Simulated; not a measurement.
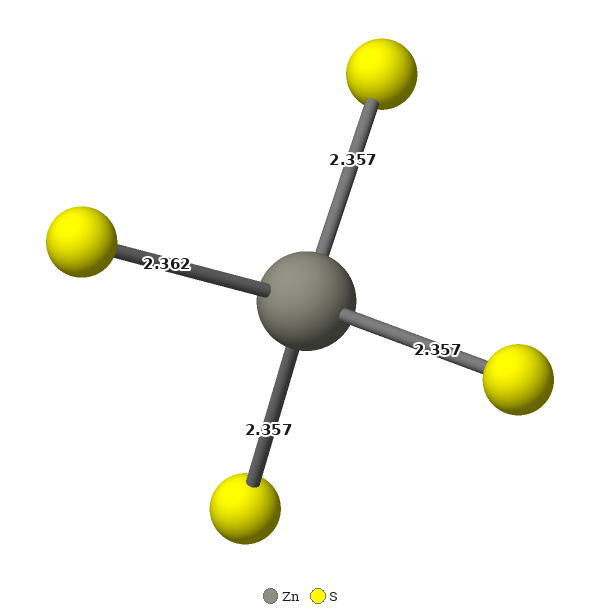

The surroundings of site Zn1 (at 0.333, 0.667, 0.005) in ZnS in space group P6_3mc, with bond lengths in Å.

Source of the atomic positions: coordinates from a relaxation with DFT PBE, scalar-relativistic, plane waves, PAW.

```yaml
crystal:
  lattice:
    - [3.84549, 0.00000, 0.00000]
    - [-1.92275, 3.33029, 0.00000]
    - [0.00000, 0.00000, 6.30533]
  atoms:
    - { symbol: Zn, position: [0.33333, 0.66667, 0.00522] }
    - { symbol: Zn, position: [0.66667, 0.33333, 0.50522] }
    - { symbol: S, position: [0.33333, 0.66667, 0.37978] }
    - { symbol: S, position: [0.66667, 0.33333, 0.87978] }
```

Bond valence s = exp((R0 − d)/b), R0 fitted to published crystal structures with b = 0.37 Å; R0 in Å: Zn2+–S 2.088.

### Calculate the bond-valence sum of Zn1 from the bonds drawn.

3 × 0.483 + 1 × 0.477 = 1.93 v.u., against a formal valence of 2: a close match.

### And over the whole structure?

```
site              x, y, z  formal valence  bond-valence sum  difference
 Zn1  0.333, 0.667, 0.005              +2              1.95       -0.05
  S1  0.333, 0.667, 0.380              −2              1.95       -0.05
```

These sums include all anions within 5 Å. The global instability index (root mean square of the differences over all atoms) is 0.05 v.u.: little strain. Cells relaxed with PBE tend to have slightly long bonds, which would lower such sums; a cell held at other lengths needn't follow.

A run of the PBE cell relaxation behind this (4 atoms in its input) needed 46 s of wall time on one thread of Arm Neoverse V2. The command was `dft run input.yaml --threads 1 --pin off --max-ram 2560MiB --backend cpu --events-out ev --progress --plain --runs-dir out`. The host was shared with other jobs. The program was a development build.
